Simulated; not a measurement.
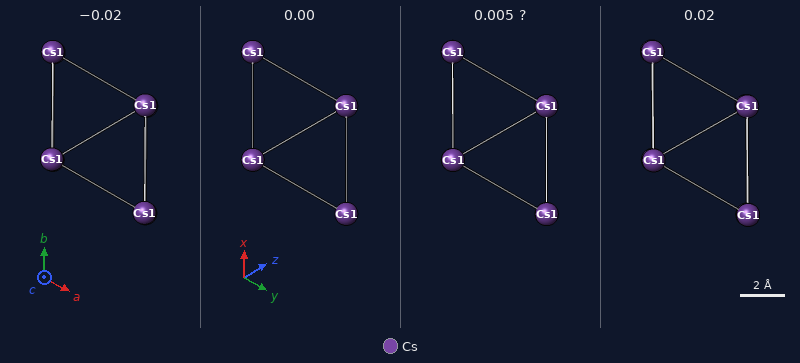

Crystalline Cs (Im-3m): the cell is strained along y alone, with the atoms kept at their fractional coordinates. x, y and z are the Cartesian axes of the input. The picture is a ball-and-stick view of the cell of the calculation, seen along the c axis.

Method: DFT LDA, scalar-relativistic, plane waves, PAW. Settings: plane-wave cutoff 420 eV; k-point mesh 12 × 12 × 12; occupations gaussian; smearing width 0.15 eV; no spin polarisation. Energies (free energies at the smearing named) are counted from the cell as listed in its source, which wasn't relaxed.

| strain | ΔE (meV/atom) |
| --- | --- |
| −0.020 | −3.60 |
| −0.015 | −2.74 |
| −0.010 | −1.86 |
| 0.000 | 0.00 |
| 0.005 | ? |
| 0.010 | 1.96 |
| 0.015 | 2.98 |
| 0.020 | 4.02 |

One row is withheld. What is its energy?

A straight line between the two neighbours gives 0.98 meV/atom. A cubic through the four nearest rows (−0.010, 0.000, 0.010, 0.015) gives, with Lagrange weights, (−0.0500)(−1.86) + (0.5000)(0.00) + (0.7500)(1.96) + (−0.2000)(2.98) = 0.97 meV/atom. The calculation gives 0.97 meV/atom, so the cubic is right to the digits shown and the straight line 0.01 meV/atom too high.

The whole profile:

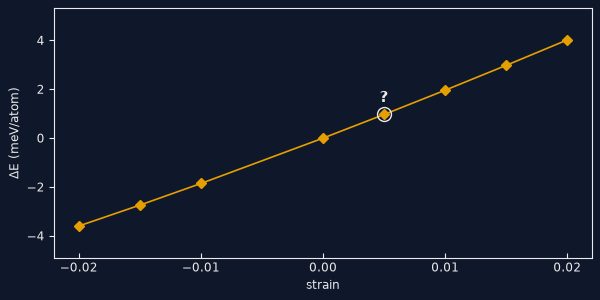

Cost: 8 of the runs behind this (LDA single point) took 3.2 to 6.6 s of wall time each (median 5.5 s), on one thread (processor not recorded). Launch command: `dft run input.yaml --threads 1 --pin off --max-ram 1228MiB --backend cpu --events-out ev --progress --plain --runs-dir out`. The program was a development build.
